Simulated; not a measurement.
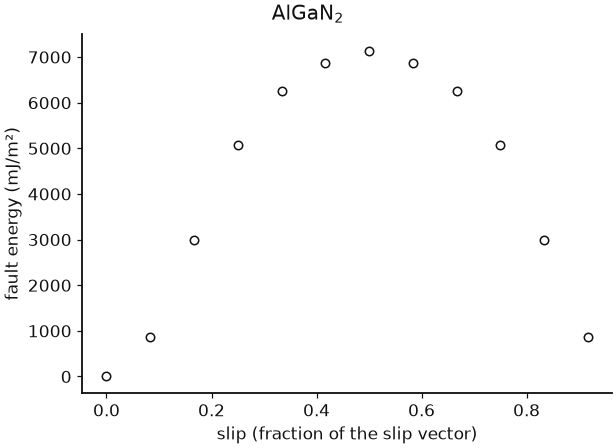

The figure shows the fault energy against slip for AlGaN₂, space group P-4m2 (No. 115).

The given structure:
```
CELL_PARAMETERS angstrom
-3.14088 0.00000 0.00000
0.00000 -3.14088 0.00000
0.00000 0.00000 8.84768
ATOMIC_POSITIONS crystal
Al 0.50000 0.50000 0.81545
Al 0.50000 0.50000 0.31545
Ga 0.00000 0.00000 0.56545
Ga 0.00000 0.00000 0.06545
N 0.50000 0.00000 0.93458
N 0.50000 0.00000 0.43458
N 0.00000 0.50000 0.69632
N 0.00000 0.50000 0.19632
```

Computed with an electronic-structure code: rigid slide of a crystal across a plane by tilting cell vector c, one fault a cell, unrelaxed, by plane-wave density functional theory with PAW datasets, free energies less that of the undisturbed cell; scalar-relativistic. Level: r2SCAN, no spin polarisation.

wave cutoff 500 eV; k mesh 7×7×3; occupations Gaussian; smearing width 0.05 eV; k shift (0, 0, 0) (mesh steps); start as given; height of the cut 0 (fraction of cell vector c); slip vector (1, -1) (multiples of cell vectors a and b).

The points at slip 0.5833, 0.6667, 0.75, 0.8333 and 0.9167 follow from computed ones by symmetry.

From this curve and the settings, what does the calculation give for the shear traction and gap on the k mesh at the same points?

The shear traction goes from 0 GPa at slip 0.0000 to −45 GPa at 0.9167, not monotonically, with a high of 63 GPa at 0.1667 and a low of −63 GPa at 0.8333. The gap on the k mesh is zero at slip 0.5000 and open elsewhere, at most 3.351 eV at 0.0000.

```
slip (fraction of the slip vector)  shear traction (GPa)  gap on the k mesh (eV)
                            0.0000                     0                   3.351
                            0.0833                    45                   3.206
                            0.1667                    63                   2.744
                            0.2500                    45                   2.129
                            0.3333                    22                   1.266
                            0.4167                    13                   0.396
                            0.5000                     0                   0.000
                            0.5833                   -13                   0.396
                            0.6667                   -22                   1.266
                            0.7500                   -45                   2.129
                            0.8333                   -63                   2.744
                            0.9167                   -45                   3.206
```

Caveats: gap closes along the scan on a mesh chosen for the insulator; odd k mesh can miss points on the zone edge; reference crystal is not relaxed.

Run times: 7 of the runs behind this (r2SCAN single point; inputs of 8 atoms) took 8.1 to 36 s of wall time each (median 27 s), on 2 threads of Arm Neoverse V1 or Arm Neoverse V2. Launch command: `dft run input.yaml --threads 2 --pin off --max-ram 5120MiB --backend cpu --events-out ev --progress --plain --runs-dir out`. The hosts were shared with other jobs. The program was a development build.
